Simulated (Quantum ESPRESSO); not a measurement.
**Run report: TaRu, geometry relaxation (part 1 of 2)**

System: TaRu (P4/mmm, 2 atoms in the cell).
Method: Kohn-Sham DFT of a periodic cell, PBEsol, GBRV 1.5 PBEsol, no spin polarisation (Quantum ESPRESSO 7.5).

The structure derives from an entry of the Crystallography Open Database.

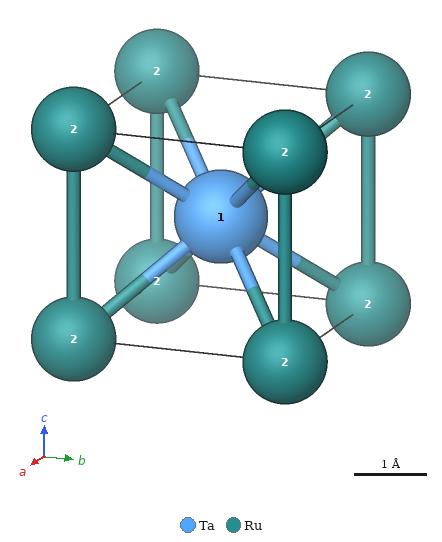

Figure 1. The starting structure (ball-and-stick view of the cell of the calculation, seen slightly off an axis; atoms are numbered from 1 in the order of the input). An atom can appear more than once, as a periodic image.

**The input**
```
&CONTROL
  calculation = 'relax'
  prefix = 'pwscf'
  outdir = './tmp'
  pseudo_dir = './pseudo'
  tprnfor = .true.
  tstress = .true.
  disk_io = 'low'
  nstep = 40
  forc_conv_thr = 0.0004
  etot_conv_thr = 1d-05
/
&SYSTEM
  ibrav = 0
  A = 3.187
  nat = 2
  ntyp = 2
  ecutwfc = 56
  ecutrho = 448
  nbnd = 22
  occupations = 'smearing'
  smearing = 'fd'
  degauss = 0.00367493
/
&ELECTRONS
  conv_thr = 4d-10
  electron_maxstep = 120
  mixing_beta = 0.5
/
&IONS
  ion_dynamics = 'bfgs'
/
ATOMIC_SPECIES
Ta   180.9479 ta_pbesol_v1.uspp.F.UPF
Ru   101.0700 ru_pbesol_v1.2.uspp.F.UPF
CELL_PARAMETERS alat
   1.0000000000    0.0000000000    0.0000000000
   0.0000000000    1.0000000000    0.0000000000
   0.0000000000    0.0000000000    0.9600000000
ATOMIC_POSITIONS alat
Ta     0.5000000000    0.5000000000    0.4800000000
Ru     0.0000000000    0.0000000000    0.0000000000
K_POINTS automatic
8 8 8 0 0 0
```

Run as:
```bash
OMP_NUM_THREADS=1 mpirun -n 2 pw.x -nk 2 -in pw.in > pw.out
```

**What the program printed**
```
This program is part of the open-source Quantum ESPRESSO suite
     for quantum simulation of materials; please cite
         "P. Giannozzi et al., J. Phys.:Condens. Matter 21 395502 (2009);
         "P. Giannozzi et al., J. Phys.:Condens. Matter 29 465901 (2017);
         "P. Giannozzi et al., J. Chem. Phys. 152 154105 (2020);
          URL
     in publications or presentations arising from this work. More details at

     Message from routine setup:
     using ibrav=0 with symmetry is DISCOURAGED, use correct ibrav instead

     K-points division:     npool     =       2
     Subspace diagonalization in iterative solution of the eigenvalue problem:
     a serial algorithm will be used

     G-vector sticks info
     --------------------
     sticks:   dense  smooth     PW     G-vecs:    dense   smooth      PW
     Sum        1305     657    197                33543    11859    2075

     Using Slab Decomposition

     bravais-lattice index     =            0
     lattice parameter (alat)  =       6.0226  a.u.
     unit-cell volume          =     209.7075 (a.u.)^3
     number of atoms/cell      =            2
     number of atomic types    =            2
     number of electrons       =        29.00
     number of Kohn-Sham states=           22
     kinetic-energy cutoff     =      56.0000  Ry
     charge density cutoff     =     448.0000  Ry
     scf convergence threshold =      4.0E-10
     mixing beta               =       0.5000
     number of iterations used =            8  plain     mixing
     energy convergence thresh.=      1.0E-05
     force convergence thresh. =      4.0E-04
     Exchange-correlation= SLA  PW   PSX  PSC
                           (   1   4  10   8   0   0   0)
     nstep                     =           40

     celldm(1)=   6.022557  celldm(2)=   0.000000  celldm(3)=   0.000000
     celldm(4)=   0.000000  celldm(5)=   0.000000  celldm(6)=   0.000000

     crystal axes: (cart. coord. in units of alat)
               a(1) = (   1.000000   0.000000   0.000000 )
               a(2) = (   0.000000   1.000000   0.000000 )
               a(3) = (   0.000000   0.000000   0.960000 )

     reciprocal axes: (cart. coord. in units 2 pi/alat)
               b(1) = (  1.000000  0.000000  0.000000 )
               b(2) = (  0.000000  1.000000  0.000000 )
               b(3) = (  0.000000  0.000000  1.041667 )

     PseudoPot. # 1 for Ta read from file:
     ta_pbesol_v1.uspp.F.UPF
     Pseudo is Ultrasoft + core correction, Zval = 13.0
     Generated by new atomic code, or converted to UPF format
     Using radial grid of  921 points,  7 beta functions with:
                l(1) =   0
                l(2) =   0
                l(3) =   1
                l(4) =   1
                l(5) =   2
                l(6) =   2
                l(7) =   3
     Q(r) pseudized with  6 coefficients,  rinner =    1.300   1.300   1.300
                                                       1.300   1.300   1.300
                                                       1.300

     PseudoPot. # 2 for Ru read from file:
     ru_pbesol_v1.2.uspp.F.UPF
     Pseudo is Ultrasoft + core correction, Zval = 16.0
     Generated by new atomic code, or converted to UPF format
     Using radial grid of  967 points,  6 beta functions with:
                l(1) =   0
                l(2) =   0
                l(3) =   1
                l(4) =   1
                l(5) =   2
                l(6) =   2
     Q(r) pseudized with  8 coefficients,  rinner =    1.300   1.300   1.300
                                                       1.300   1.300

     atomic species   valence    mass     pseudopotential
     Ta               13.00   180.94790     Ta( 1.00)
     Ru               16.00   101.07000     Ru( 1.00)

     16 Sym. Ops., with inversion, found

   Cartesian axes

     site n.     atom                  positions (alat units)
         1        Ta     tau(   1) = (   0.5000000   0.5000000   0.4800000  )
         2        Ru     tau(   2) = (   0.0000000   0.0000000   0.0000000  )

     number of k points=    75  Fermi-Dirac smearing, width (Ry)=  0.0037
                       cart. coord. in units 2pi/alat
        k(    1) = (   0.0000000   0.0000000   0.0000000), wk =   0.0039062
        k(    2) = (   0.0000000   0.0000000   0.1302083), wk =   0.0078125
        k(    3) = (   0.0000000   0.0000000   0.2604167), wk =   0.0078125
        k(    4) = (   0.0000000   0.0000000   0.3906250), wk =   0.0078125
        k(    5) = (   0.0000000   0.0000000  -0.5208333), wk =   0.0039062
        k(    6) = (   0.0000000   0.1250000   0.0000000), wk =   0.0156250
        k(    7) = (   0.0000000   0.1250000   0.1302083), wk =   0.0312500
        k(    8) = (   0.0000000   0.1250000   0.2604167), wk =   0.0312500
        k(    9) = (   0.0000000   0.1250000   0.3906250), wk =   0.0312500
        k(   10) = (   0.0000000   0.1250000  -0.5208333), wk =   0.0156250
        k(   11) = (   0.0000000   0.2500000   0.0000000), wk =   0.0156250
        k(   12) = (   0.0000000   0.2500000   0.1302083), wk =   0.0312500
        k(   13) = (   0.0000000   0.2500000   0.2604167), wk =   0.0312500
        k(   14) = (   0.0000000   0.2500000   0.3906250), wk =   0.0312500
        k(   15) = (   0.0000000   0.2500000  -0.5208333), wk =   0.0156250
        k(   16) = (   0.0000000   0.3750000   0.0000000), wk =   0.0156250
        k(   17) = (   0.0000000   0.3750000   0.1302083), wk =   0.0312500
        k(   18) = (   0.0000000   0.3750000   0.2604167), wk =   0.0312500
        k(   19) = (   0.0000000   0.3750000   0.3906250), wk =   0.0312500
        k(   20) = (   0.0000000   0.3750000  -0.5208333), wk =   0.0156250
        k(   21) = (   0.0000000  -0.5000000   0.0000000), wk =   0.0078125
        k(   22) = (   0.0000000  -0.5000000   0.1302083), wk =   0.0156250
        k(   23) = (   0.0000000  -0.5000000   0.2604167), wk =   0.0156250
        k(   24) = (   0.0000000  -0.5000000   0.3906250), wk =   0.0156250
        k(   25) = (   0.0000000  -0.5000000  -0.5208333), wk =   0.0078125
        k(   26) = (   0.1250000   0.1250000   0.0000000), wk =   0.0156250
        k(   27) = (   0.1250000   0.1250000   0.1302083), wk =   0.0312500
        k(   28) = (   0.1250000   0.1250000   0.2604167), wk =   0.0312500
        k(   29) = (   0.1250000   0.1250000   0.3906250), wk =   0.0312500
        k(   30) = (   0.1250000   0.1250000  -0.5208333), wk =   0.0156250
        k(   31) = (   0.1250000   0.2500000   0.0000000), wk =   0.0312500
        k(   32) = (   0.1250000   0.2500000   0.1302083), wk =   0.0625000
        k(   33) = (   0.1250000   0.2500000   0.2604167), wk =   0.0625000
        k(   34) = (   0.1250000   0.2500000   0.3906250), wk =   0.0625000
        k(   35) = (   0.1250000   0.2500000  -0.5208333), wk =   0.0312500
        k(   36) = (   0.1250000   0.3750000   0.0000000), wk =   0.0312500
        k(   37) = (   0.1250000   0.3750000   0.1302083), wk =   0.0625000
        k(   38) = (   0.1250000   0.3750000   0.2604167), wk =   0.0625000
        k(   39) = (   0.1250000   0.3750000   0.3906250), wk =   0.0625000
        k(   40) = (   0.1250000   0.3750000  -0.5208333), wk =   0.0312500
        k(   41) = (   0.1250000  -0.5000000   0.0000000), wk =   0.0156250
        k(   42) = (   0.1250000  -0.5000000   0.1302083), wk =   0.0312500
        k(   43) = (   0.1250000  -0.5000000   0.2604167), wk =   0.0312500
        k(   44) = (   0.1250000  -0.5000000   0.3906250), wk =   0.0312500
        k(   45) = (   0.1250000  -0.5000000  -0.5208333), wk =   0.0156250
        k(   46) = (   0.2500000   0.2500000   0.0000000), wk =   0.0156250
        k(   47) = (   0.2500000   0.2500000   0.1302083), wk =   0.0312500
        k(   48) = (   0.2500000   0.2500000   0.2604167), wk =   0.0312500
        k(   49) = (   0.2500000   0.2500000   0.3906250), wk =   0.0312500
        k(   50) = (   0.2500000   0.2500000  -0.5208333), wk =   0.0156250
        k(   51) = (   0.2500000   0.3750000   0.0000000), wk =   0.0312500
        k(   52) = (   0.2500000   0.3750000   0.1302083), wk =   0.0625000
        k(   53) = (   0.2500000   0.3750000   0.2604167), wk =   0.0625000
        k(   54) = (   0.2500000   0.3750000   0.3906250), wk =   0.0625000
        k(   55) = (   0.2500000   0.3750000  -0.5208333), wk =   0.0312500
        k(   56) = (   0.2500000  -0.5000000   0.0000000), wk =   0.0156250
        k(   57) = (   0.2500000  -0.5000000   0.1302083), wk =   0.0312500
        k(   58) = (   0.2500000  -0.5000000   0.2604167), wk =   0.0312500
        k(   59) = (   0.2500000  -0.5000000   0.3906250), wk =   0.0312500
        k(   60) = (   0.2500000  -0.5000000  -0.5208333), wk =   0.0156250
        k(   61) = (   0.3750000   0.3750000   0.0000000), wk =   0.0156250
        k(   62) = (   0.3750000   0.3750000   0.1302083), wk =   0.0312500
        k(   63) = (   0.3750000   0.3750000   0.2604167), wk =   0.0312500
        k(   64) = (   0.3750000   0.3750000   0.3906250), wk =   0.0312500
        k(   65) = (   0.3750000   0.3750000  -0.5208333), wk =   0.0156250
        k(   66) = (   0.3750000  -0.5000000   0.0000000), wk =   0.0156250
        k(   67) = (   0.3750000  -0.5000000   0.1302083), wk =   0.0312500
        k(   68) = (   0.3750000  -0.5000000   0.2604167), wk =   0.0312500
        k(   69) = (   0.3750000  -0.5000000   0.3906250), wk =   0.0312500
        k(   70) = (   0.3750000  -0.5000000  -0.5208333), wk =   0.0156250
        k(   71) = (  -0.5000000  -0.5000000   0.0000000), wk =   0.0039062
        k(   72) = (  -0.5000000  -0.5000000   0.1302083), wk =   0.0078125
        k(   73) = (  -0.5000000  -0.5000000   0.2604167), wk =   0.0078125
        k(   74) = (  -0.5000000  -0.5000000   0.3906250), wk =   0.0078125
        k(   75) = (  -0.5000000  -0.5000000  -0.5208333), wk =   0.0039062

     Dense  grid:    33543 G-vectors     FFT dimensions: (  45,  45,  40)

     Smooth grid:    11859 G-vectors     FFT dimensions: (  30,  30,  27)

     Initial potential from superposition of free atoms

     starting charge      27.9990, renormalised to      29.0000

     negative rho (up, down):  1.696E-01 0.000E+00
     Starting wfcs are   26 randomized atomic wfcs

     Self-consistent Calculation

     iteration #  1     ecut=    56.00 Ry     beta= 0.50
     Davidson diagonalization with overlap
     ethr =  1.00E-02,  avg # of iterations =  3.0

     negative rho (up, down):  1.707E-01 0.000E+00

     total energy              =    -335.69173154 Ry
     estimated scf accuracy    <       1.00663352 Ry

     iteration #  2     ecut=    56.00 Ry     beta= 0.50
     Davidson diagonalization with overlap
     ethr =  3.47E-03,  avg # of iterations =  2.0

     negative rho (up, down):  1.696E-01 0.000E+00

     total energy              =    -335.67777204 Ry
     estimated scf accuracy    <       2.52213918 Ry

     iteration #  3     ecut=    56.00 Ry     beta= 0.50
     Davidson diagonalization with overlap
     ethr =  3.47E-03,  avg # of iterations =  1.9

     negative rho (up, down):  1.709E-01 0.000E+00

     total energy              =    -336.02800459 Ry
     estimated scf accuracy    <       0.08794048 Ry

     iteration #  4     ecut=    56.00 Ry     beta= 0.50
     Davidson diagonalization with overlap
     ethr =  3.03E-04,  avg # of iterations =  1.6

     negative rho (up, down):  1.716E-01 0.000E+00

     total energy              =    -336.03982515 Ry
     estimated scf accuracy    <       0.00557335 Ry

     iteration #  5     ecut=    56.00 Ry     beta= 0.50
     Davidson diagonalization with overlap
     ethr =  1.92E-05,  avg # of iterations =  2.9

     negative rho (up, down):  1.718E-01 0.000E+00

     total energy              =    -336.04096621 Ry
     estimated scf accuracy    <       0.00348035 Ry

     iteration #  6     ecut=    56.00 Ry     beta= 0.50
     Davidson diagonalization with overlap
     ethr =  1.20E-05,  avg # of iterations =  1.5

     negative rho (up, down):  1.719E-01 0.000E+00

     total energy              =    -336.04121547 Ry
     estimated scf accuracy    <       0.00007867 Ry

     iteration #  7     ecut=    56.00 Ry     beta= 0.50
     Davidson diagonalization with overlap
     ethr =  2.71E-07,  avg # of iterations =  2.2

     negative rho (up, down):  1.719E-01 0.000E+00

     total energy              =    -336.04122223 Ry
     estimated scf accuracy    <       0.00000283 Ry

     iteration #  8     ecut=    56.00 Ry     beta= 0.50
     Davidson diagonalization with overlap
     ethr =  9.77E-09,  avg # of iterations =  2.4

     negative rho (up, down):  1.719E-01 0.000E+00

     total energy              =    -336.04122276 Ry
     estimated scf accuracy    <       0.00000005 Ry

     iteration #  9     ecut=    56.00 Ry     beta= 0.50
     Davidson diagonalization with overlap
     ethr =  1.61E-10,  avg # of iterations =  3.5

     negative rho (up, down):  1.719E-01 0.000E+00

     total energy              =    -336.04122279 Ry
     estimated scf accuracy    <          3.1E-09 Ry

     iteration # 10     ecut=    56.00 Ry     beta= 0.50
     Davidson diagonalization with overlap
     ethr =  1.07E-11,  avg # of iterations =  2.1

     negative rho (up, down):  1.719E-01 0.000E+00

     total energy              =    -336.04122279 Ry
     estimated scf accuracy    <          2.5E-09 Ry

     iteration # 11     ecut=    56.00 Ry     beta= 0.50
     Davidson diagonalization with overlap
     ethr =  8.64E-12,  avg # of iterations =  1.2

     negative rho (up, down):  1.719E-01 0.000E+00

     End of self-consistent calculation

          k = 0.0000 0.0000 0.0000 (  1477 PWs)   bands (ev):

   -51.1267 -46.5605 -21.1339 -21.1339 -21.1104 -12.9058 -12.9058 -12.8381
    13.0064  15.8548  15.9342  19.3380  19.7318  19.7318  22.7413  23.3606
    26.2577  26.2577  26.3096  29.8212  29.8212  30.9595

          k = 0.0000 0.0000 0.1302 (  1482 PWs)   bands (ev):

   -51.1246 -46.5581 -21.1321 -21.1300 -21.1300 -12.9090 -12.9048 -12.9048
    13.3846  16.0436  16.2390  19.4686  19.6588  19.6588  22.9336  22.9600
    25.0712  25.0712  26.0329  29.8427  31.3830  31.3830

          k = 0.0000 0.0000 0.2604 (  1470 PWs)   bands (ev):

   -51.1195 -46.5522 -21.1839 -21.1206 -21.1206 -13.0771 -12.9024 -12.9024
    14.4207  16.5944  16.9719  19.5214  19.5214  19.8261  21.8487  23.3968
    23.3968  23.4698  25.3392  27.9440  34.1643  34.1643

          k = 0.0000 0.0000 0.3906 (  1482 PWs)   bands (ev):

   -51.1143 -46.5464 -21.2353 -21.1112 -21.1112 -13.2408 -12.9001 -12.9001
    15.8231  17.4341  17.5468  19.4543  19.4543  20.2766  20.5226  22.1819
    22.1819  23.6046  24.5732  27.1054  37.1481  37.1502

          k = 0.0000 0.0000-0.5208 (  1494 PWs)   bands (ev):

   -51.1122 -46.5440 -21.2564 -21.1073 -21.1073 -13.3074 -12.8991 -12.8991
    16.8756  17.3795  18.0936  19.4584  19.4584  19.6734  20.5105  21.7229
    21.7229  23.3668  24.2139  27.3053  36.2944  36.7262

          k = 0.0000 0.1250 0.0000 (  1469 PWs)   bands (ev):

   -51.1253 -46.5594 -21.1468 -21.1308 -21.1078 -12.9558 -12.9071 -12.8385
    13.3524  16.0758  16.1441  19.3327  19.7141  19.8417  22.4160  23.3851
    25.1863  25.3567  26.0203  28.8455  31.3004  32.2366

          k = 0.0000 0.1250 0.1302 (  1473 PWs)   bands (ev):

   -51.1232 -46.5569 -21.1451 -21.1289 -21.1272 -12.9554 -12.9052 -12.9044
    13.7088  16.2570  16.4409  19.1909  19.5994  19.9885  22.6515  23.0938
    24.1918  24.2788  26.2704  30.0463  31.2401  32.1978

          k = 0.0000 0.1250 0.2604 (  1479 PWs)   bands (ev):

   -51.1183 -46.5508 -21.1847 -21.1356 -21.1183 -13.0725 -12.9426 -12.9007
    14.6641  16.7325  17.1799  19.0072  19.3999  20.1310  22.1454  22.8505
    23.0638  23.3570  25.8713  28.7295  32.8459  34.3906

          k = 0.0000 0.1250 0.3906 (  1482 PWs)   bands (ev):

   -51.1133 -46.5447 -21.2372 -21.1289 -21.1093 -13.2297 -12.9366 -12.8963
    15.8906  17.2895  17.8335  18.9882  19.2873  19.8923  21.1515  22.0760
    22.7407  23.7215  25.1086  27.4252  34.7273  36.9836

          k = 0.0000 0.1250-0.5208 (  1488 PWs)   bands (ev):

   -51.1113 -46.5421 -21.2590 -21.1260 -21.1056 -13.2939 -12.9339 -12.8944
    16.7367  17.2259  18.2252  19.1011  19.1623  19.5855  20.7485  21.9068
    22.8720  23.5508  24.6621  27.3311  35.2910  36.0160

          k = 0.0000 0.2500 0.0000 (  1486 PWs)   bands (ev):

   -51.1219 -46.5568 -21.1778 -21.1234 -21.1015 -13.0748 -12.9102 -12.8394
    14.3095  16.5892  16.7629  19.3567  19.7014  20.1387  21.4423  23.4823
    23.5641  23.9016  25.4294  27.1181  33.9587  34.7941

          k = 0.0000 0.2500 0.1302 (  1474 PWs)   bands (ev):

   -51.1200 -46.5540 -21.1775 -21.1250 -21.1202 -13.0678 -12.9063 -12.9015
    14.5912  16.7248  17.0407  18.9964  19.4812  20.2359  21.8733  23.0086
    23.1759  23.4628  25.9506  28.1521  33.3493  34.2500

          k = 0.0000 0.2500 0.2604 (  1489 PWs)   bands (ev):

   -51.1154 -46.5472 -21.1891 -21.1690 -21.1126 -13.0737 -13.0262 -12.8967
    15.2543  16.8661  17.8835  18.5252  19.3476  19.7992  22.0105  22.6913
    23.1911  23.2525  26.3345  29.0893  31.8789  35.2690

          k = 0.0000 0.2500 0.3906 (  1495 PWs)   bands (ev):

   -51.1108 -46.5404 -21.2420 -21.1714 -21.1049 -13.2030 -13.0237 -12.8871
    15.8967  16.8122  18.3118  18.7491  19.0409  19.7116  21.8630  22.4616
    23.6771  23.9439  26.0224  27.8959  32.7223  35.7860

          k = 0.0000 0.2500-0.5208 (  1488 PWs)   bands (ev):

   -51.1089 -46.5376 -21.2651 -21.1710 -21.1017 -13.2614 -13.0168 -12.8832
    16.2404  16.6170  18.4132  18.5583  19.1015  20.0586  22.1328  22.1841
    23.8214  24.5007  25.5738  27.3002  33.3221  35.2520

          k = 0.0000 0.3750 0.0000 (  1482 PWs)   bands (ev):

   -51.1185 -46.5543 -21.2087 -21.1160 -21.0951 -13.1915 -12.9134 -12.8403
    15.6202  17.2582  17.3708  19.4616  19.7493  20.2258  20.5015  22.3480
    22.7878  23.1073  24.7901  26.2597  36.7760  37.4111

          k = 0.0000 0.3750 0.1302 (  1483 PWs)   bands (ev):
```

Run time: the PBEsol relaxation behind this (2 atoms in its input) needed 21 s (wall time) on 2 MPI ranks of Arm Neoverse V2. The host was shared with other jobs, which can slow a run.
